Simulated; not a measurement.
Here is a crystal structure:

```xyz
2
Lattice="3.2588 0.0000 0.0000 0.0000 3.2588 0.0000 0.0000 0.0000 3.2588" Properties=species:S:1:pos:R:3 pbc="T T T"
Cd    1.6294    1.6294    1.6294
Au    0.0000    0.0000    0.0000
```

### What does this file describe?

Chemical formula CdAu. The space group is Pm-3m (No. 221); the lattice is primitive cubic. This arrangement goes by the name caesium chloride (CsCl, B2) type. The cell has 2 atoms, namely 1 Cd, 1 Au. Cd is coordinated by eight Au in a cubic arrangement at 2.82 Å. Au bonds to eight Cd in a cubic arrangement at 2.82 Å. The bonds build a three-dimensional framework.

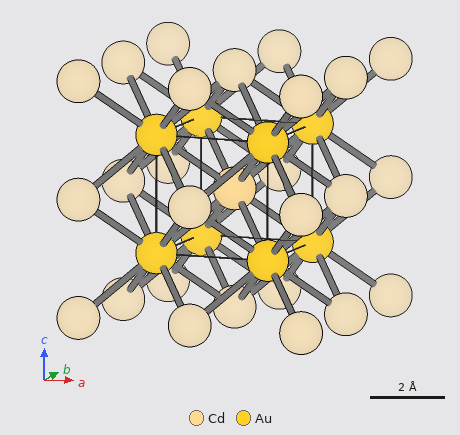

This ball-and-stick model is shown slightly off an axis. The conventional unit cell is outlined; an atom on or near a face, edge or corner is repeated at each equivalent position. The bonded neighbours beyond the faces are included, in fainter colours.

Provenance: a measured structure from the Crystallography Open Database. Earlier steps of the study may have refined or changed the cell and positions. The program was used for an electronic-structure calculation on it.

Run time: the LDA phonon run behind this needed 41 s of wall time on one thread of Arm Neoverse V1, with a peak memory of 0.68 GiB. Launch command: `dft run input.yaml --threads 1 --pin off --max-ram 3072MiB --backend cpu --events-out ev --progress --plain --runs-dir out`. The host was shared with other jobs. The program was a development build.
